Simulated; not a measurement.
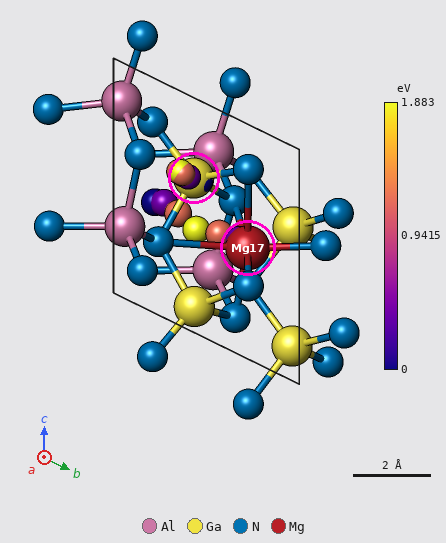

NEB run on a defect cell of composition MgAl4Ga4N8 (cell charge +2) (17 atoms in the cell). Images are numbered from 0 (start) to 6 (end). The start is drawn whole; smaller spheres mark the moving atoms (Ga, Mg) in the later images, joined by lines and coloured by the energy of the image relative to the start. The picture is a ball-and-stick view of the reduced simulation cell (origin moved), seen along the a axis. The atoms that move most are ringed. Lengths and directions refer to the drawn axes. Bonds to atoms that aren't drawn are left out.

All numbers below come from an electronic-structure code, DFT PBE, scalar-relativistic, plane waves, PAW.

Input file:
```yaml
crystal:
  lattice:
    - [1.5861104019, -2.7472238026, 5.1427755772]
    - [1.5861104019, -2.7472238026, -5.1427755772]
    - [3.1722208039, 5.4944476051, 0.0]
  atoms:
    - { symbol: Al, position: [1.0177473571, 0.0039594083, 0.5225224756] }
    - { symbol: Al, position: [0.4997334625, 0.4991814149, 0.4997265139] }
    - { symbol: Al, position: [0.9985846208, 0.0206314603, -0.005357827] }
    - { symbol: Al, position: [0.4731929091, 0.4952419098, -0.0053575973] }
    - { symbol: Ga, position: [0.9177405849, 0.3915891151, 0.3452354699] }
    - { symbol: Ga, position: [0.4528264809, 0.9266800302, 0.3452367258] }
    - { symbol: Ga, position: [0.9035294636, 0.3947231632, 0.7990731441] }
    - { symbol: Ga, position: [0.4135674169, 0.9213453825, 0.8357320009] }
    - { symbol: "N", position: [0.7300621254, 0.6089141934, 0.3334353995] }
    - { symbol: "N", position: [0.2237085145, 0.1025608425, 0.3334377711] }
    - { symbol: "N", position: [0.7224126125, 0.6149311638, 0.8381582573] }
    - { symbol: "N", position: [0.2269423831, 0.1150598656, 0.842815986] }
    - { symbol: "N", position: [0.8270423445, 0.1699001284, 0.4977622909] }
    - { symbol: "N", position: [0.3099600666, 0.685635121, 0.4964138313] }
    - { symbol: "N", position: [0.8128826471, 0.2013680096, -0.000103831] }
    - { symbol: "N", position: [0.2977068186, 0.68619473, -0.0001020662] }
    - { symbol: Mg, position: [0.9783354881, 0.6816762765, 0.1608306089] }
total_charge: 2
basis:
  ecutwfc: 420
  xc_grid: 2
kpoints:
  mp_grid: { grid: [2, 2, 2], shift: [0.5, 0.5, 0.5] }
hamiltonian:
  xc: pbe
scf:
  occupations: { method: gaussian, width: 0.02 }
output:
  forces: true
neb:
  images: 5
  f_tol: 0.05
  max_iterations: 70
  order_check: false
  final_atoms:
    - { symbol: Al, position: [1.0005450989, -6.9487e-06, 0.4997265139] }
    - { symbol: Al, position: [0.5185630672, 0.5047751184, 0.5225224756] }
    - { symbol: Al, position: [0.9740107126, -0.0039424478, -0.005357827] }
    - { symbol: Al, position: [0.4994004928, 0.5214494936, -0.0053575973] }
    - { symbol: Ga, position: [0.9536463548, 0.427494885, 0.3452354699] }
    - { symbol: Ga, position: [0.4185566956, 0.8924102449, 0.3452367258] }
    - { symbol: Ga, position: [0.9143866185, 0.422164584, 0.8357320009] }
    - { symbol: Ga, position: [0.4043499809, 0.8955436804, 0.7990731441] }
    - { symbol: "N", position: [0.7245212061, 0.6033732741, 0.3334353995] }
    - { symbol: "N", position: [0.2308769286, 0.1097292566, 0.3334377711] }
    - { symbol: "N", position: [0.7277561204, 0.6158736029, 0.842815986] }
    - { symbol: "N", position: [0.2232270935, 0.1157456448, 0.8381582573] }
    - { symbol: "N", position: [0.8107787103, 0.1864537647, 0.4964138313] }
    - { symbol: "N", position: [0.3278621624, 0.6707199464, 0.4977622909] }
    - { symbol: "N", position: [0.7985281594, 0.1870135219, -0.000103831] }
    - { symbol: "N", position: [0.3137032039, 0.7021911152, -0.0001020662] }
    - { symbol: Mg, position: [0.4791543324, 0.1824951208, 0.1608306089] }
```

Command:
```bash
dft run input.yaml --threads 4 --pin off --max-ram 8192MiB --backend cpu --events-out ev --progress --plain --runs-dir out
```

**What moves, how far, and at what cost in energy?**

The Mg atom travels furthest, 3.17 Å from end to end, along [−1 −1 0], on a path that bends up to 0.20 Å away from the straight line. At the highest image its nearest neighbour (N) is 1.85 Å away, against 2.02 Å at the start, and the surrounding atoms stand up to 0.91 Å off the mean of their end positions. The two ends have the same energy, and the highest point, image 3, lies 1.88 eV above the start. The band is converged.

Limits of the set-up: the periodic images lie only 6.0 Å apart, so the values are limited by the cell's size; the cell is charged, on a uniform background, and energies carry no finite-size correction.

The PBE path search behind this (17 atoms in its input) took 94 s (wall time) on 4 threads of Intel Xeon 6975P-C (Granite Rapids), with a peak memory of 1.1 GiB. The host was shared, so the time is rough. The program was a development build.
